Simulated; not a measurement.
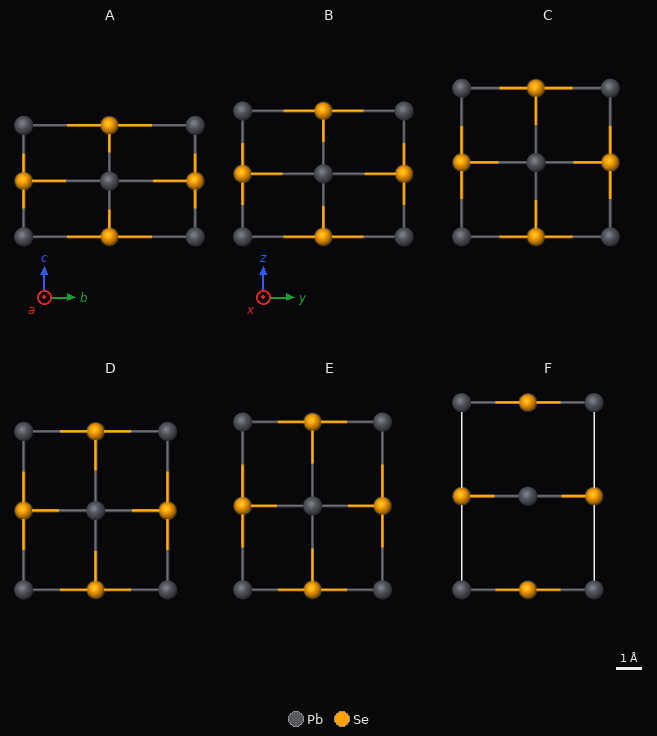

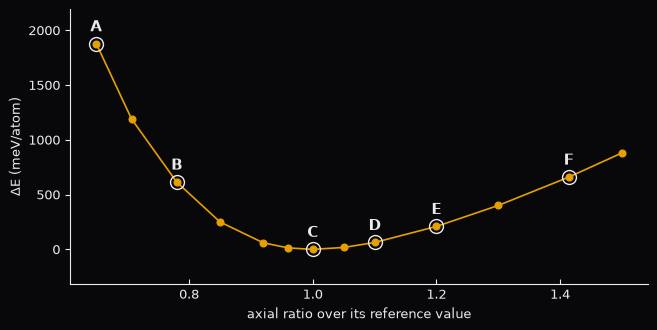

Energy scan for a crystal of PbSe (Fm-3m), in which the ratio of the cell's length along z to its lengths across, counted as 1 for the reference, is changed at fixed volume (a tetragonal or Bain path), with the atoms kept at their fractional coordinates. x, y and z are the Cartesian axes of the input. The lettered frames are marked on the plot. The picture is a ball-and-stick view of the conventional cell (4 times the calculation's cell), seen along the a axis. Lengths and directions refer to the drawn axes.

Method: DFT r2SCAN, scalar-relativistic, plane waves, PAW. (plane-wave cutoff 500 eV; k-point mesh 10 × 10 × 10; occupations gaussian; smearing width 0.05 eV; no spin polarisation). Energies (free energies at the smearing named) are counted from the cell as listed in its source, which wasn't relaxed.

### Read off the main features of the energy profile.

The lowest computed point lies at the relative ratio 1.00 (0 meV/atom). At the ends of the scan the energy is 1878 meV/atom (0.65) and 881 meV/atom (1.50). The unrelaxed reference is under a pressure of 1.4 GPa. The distortion takes the space group from Fm-3m to I4/mmm. At the relative ratio 1.50 the cell of the drawing goes a 6.124 → 5.350 Å, b 6.124 → 5.350 Å, c 6.124 → 8.025 Å. The band gap on the mesh, 0.58 eV in the reference, closes at 0.65, 0.707, 0.78, 1.30, 1.414, 1.50.

Cost: 13 of the runs behind this (r2SCAN single point; inputs of 2 atoms) needed 7.9 to 24 s of wall time each (median 17 s), on one thread of Arm Neoverse V1. Launch command: `dft run input.yaml --threads 1 --pin off --max-ram 2560MiB --backend cpu --events-out ev --progress --plain --runs-dir out`. The hosts were shared, and the program was a development build.
